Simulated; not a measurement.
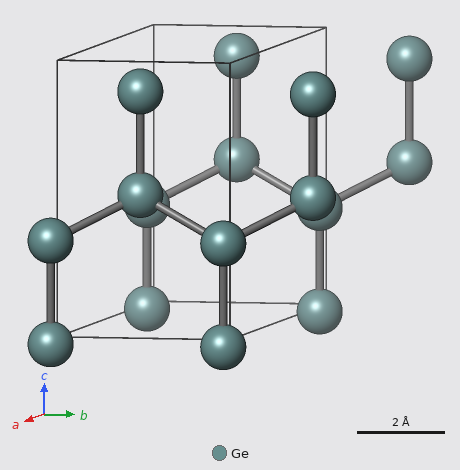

This is solid Ge (set up in P6_3/mmc). A ball-and-stick model of the cell of the calculation, repeated 2 × 2 × 1 with one cell outlined, seen from a free direction.

These are results of DFT PBEsol, scalar-relativistic, plane waves, PAW, not measurements. Set-up: plane-wave cutoff 420 eV; k-point mesh 12 × 12 × 6; occupations gaussian; no spin polarisation. Smearing widths differ between the runs.

The variant: Every germanium atom is replaced by silicon, which gives Si. Cell and atoms are relaxed again (to zero pressure within 0.1 GPa, forces under 0.01 eV/Å).

The input:
```yaml
crystal:
  lattice:
    - [3.7972341794, 0.0, 0.0]
    - [-1.8986170897, 3.2885012634, 0.0]
    - [0.0, 0.0, 6.2667361912]
  atoms:
    - { symbol: Si, position: [0.6666666667, 0.3333333333, 0.0629118566] }
    - { symbol: Si, position: [0.3333333333, 0.6666666667, 0.5629118566] }
    - { symbol: Si, position: [0.6666666667, 0.3333333333, 0.4370881434] }
    - { symbol: Si, position: [0.3333333333, 0.6666666667, 0.9370881434] }
basis:
  ecutwfc: 420
kpoints:
  mp_grid: { grid: [12, 12, 6] }
hamiltonian:
  xc: pbesol
scf:
  occupations: { method: gaussian, width: 0.01 }
output:
  forces: true
  stress: true
  eigenvalues: true
relax:
  adjacent_minimum: "off"
  f_tol: 0.01
  max_steps: 60
  cell: { stress_tol: 0.1 }
```

Launched with:
```bash
dft run input.yaml --threads 1 --pin off --max-ram 2560MiB --backend cpu --events-out ev --progress --plain --runs-dir out
```

What is the effect?

The volume per atom goes from 22.82 to 20.03 Å³. The volume changes by −12.2 %, with a = b 3.997 → 3.825 Å (−4.3 %), c 6.596 → 6.325 Å (−4.1 %). The space group stays P6_3/mmc (No. 194).

Drawn alike, the variant:

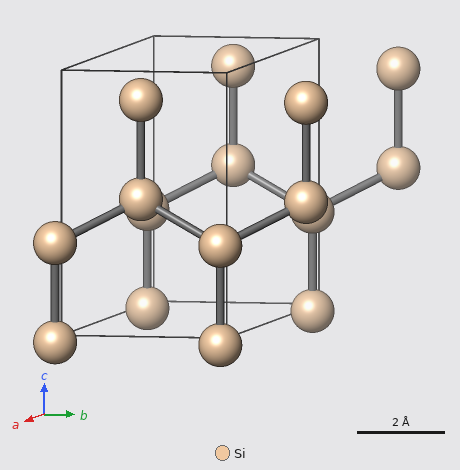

One of the runs behind this, the PBEsol cell relaxation (4 atoms in its input), took 30 s of wall time on one thread of Intel Xeon Platinum 8175M (Skylake/Cascade Lake), with a peak memory of 0.43 GiB. The host was shared, and the program was a development build.
